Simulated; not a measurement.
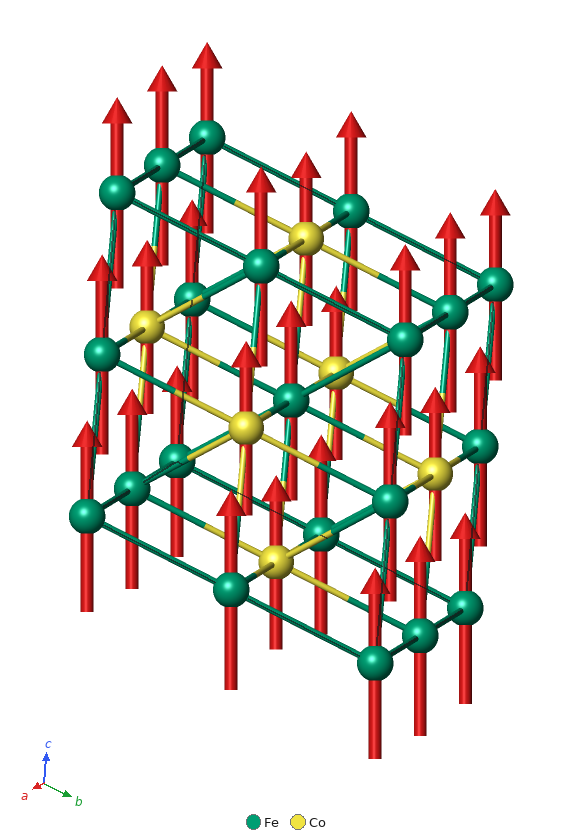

Shown here is a ball-and-stick view of the crystal, taken slightly off an axis. The box is the simulation cell; atoms on or close to its faces, edges and corners are drawn wherever they repeat. Arrows are the site magnetic moments above 0.25 μB; longer means larger, and red and blue are up and down (without spin-orbit coupling the axis itself is arbitrary).

This is the state reached for Fe$_{5}$Co$_{3}$. Results below were computed with DFT PBEsol, scalar-relativistic, plane waves, PAW; the settings were a cutoff energy of 420 eV, k-points on a 10×10×10 grid, Gaussian smearing of 0.1 eV, collinear spins.

Q: Classify the order and state the moments.

A: Ferromagnetic (within this cell). Site moments: 5 Fe +2.4 to +2.6 μB and 3 Co +1.8 μB. The net spin moment of the whole cell is 18.1 μB.

The starting point was a structure listed in the Materials Project. The cell was then strained or its atoms displaced on purpose. A calculation with the program used it as input.

At this level of theory the cell isn't at rest (compressed, at 7 GPa), so its distances can differ from those at equilibrium, the more so the softer the solid, and its magnetic state may change on relaxation.

Time and hardware: the PBEsol single point behind this (8 atoms in its input) took 41 s of wall time on 2 threads of Intel Xeon Platinum 8375C (Ice Lake), with a peak memory of 0.91 GiB. Launch command: `dft run input.yaml --threads 2 --pin off --max-ram 5120MiB --backend cpu --events-out ev --progress --plain --runs-dir out`. The host was shared with other jobs. The program was a development build.
